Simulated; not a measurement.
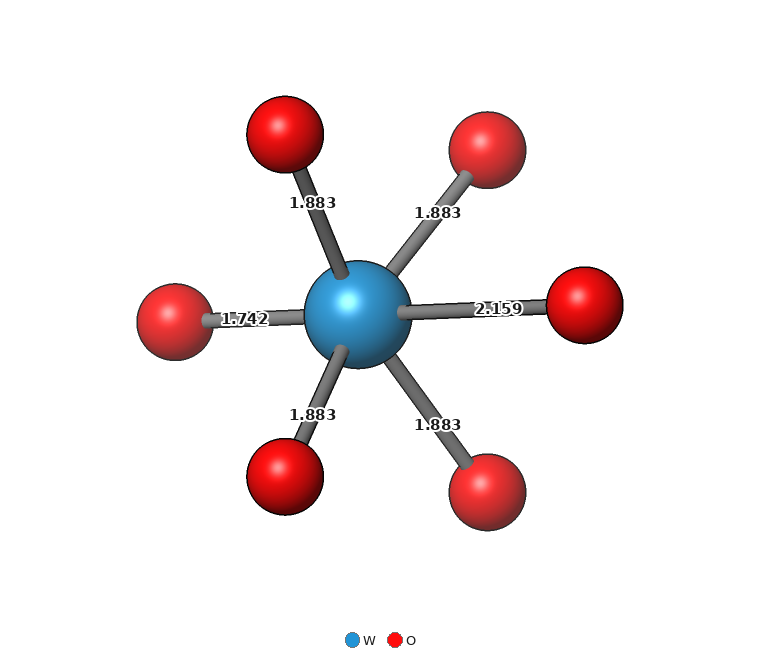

The surroundings of site W1 (at 0.500, 0.000, 0.931) in WO3 (P4/nmm), with bond lengths in Å.

The cell is taken from the end point of a relaxation (final pressure about 5 GPa) with DFT, PAW plane waves, r2scan.

```yaml
crystal:
  lattice:
    - [5.27040, 0.00000, 0.00000]
    - [0.00000, 5.27040, 0.00000]
    - [0.00000, 0.00000, 3.90123]
  atoms:
    - { symbol: O, position: [0.50000, 0.00000, 0.48449] }
    - { symbol: O, position: [0.00000, 0.50000, 0.51551] }
    - { symbol: W, position: [0.50000, 0.00000, 0.93100] }
    - { symbol: W, position: [0.00000, 0.50000, 0.06900] }
    - { symbol: O, position: [0.25000, 0.75000, 0.00000] }
    - { symbol: O, position: [0.75000, 0.75000, 0.00000] }
    - { symbol: O, position: [0.75000, 0.25000, 0.00000] }
    - { symbol: O, position: [0.25000, 0.25000, 0.00000] }
```

Bond valence s = exp((R0 − d)/b), R0 fitted to published crystal structures with b = 0.37 Å; R0 in Å: W6+–O 1.913.

Q: Calculate the bond-valence sum of W1 from the bonds drawn.

A: 1 × 1.588 + 4 × 1.084 + 1 × 0.514 = 6.44 v.u., against a formal valence of 6: overbonded (bonds short for this ion) by 0.44.

Q: And over the whole structure?

A:
| site | x, y, z | formal valence | bond-valence sum | difference |
| --- | --- | --- | --- | --- |
| O1 | 0.500, 0.000, 0.484 | −2 | 2.12 | 0.12 |
| W1 | 0.500, 0.000, 0.931 | +6 | 6.49 | 0.49 |
| O2 | 0.250, 0.750, 0.000 | −2 | 2.19 | 0.19 |

These sums include all anions within 5 Å. The global instability index (root mean square of the differences over all atoms) is 0.29 v.u.: above 0.2, which by the usual rule of thumb marks a strained structure, or a parameter that doesn't suit the bond.

The run behind this (8 atoms in its input) took 5.8 min of wall time on 2 threads (processor not recorded). Command: `dft run input.yaml --threads 2 --pin off --max-ram 4096MiB --backend cpu --events-out ev --progress --plain --runs-dir out`. The program was a development build.
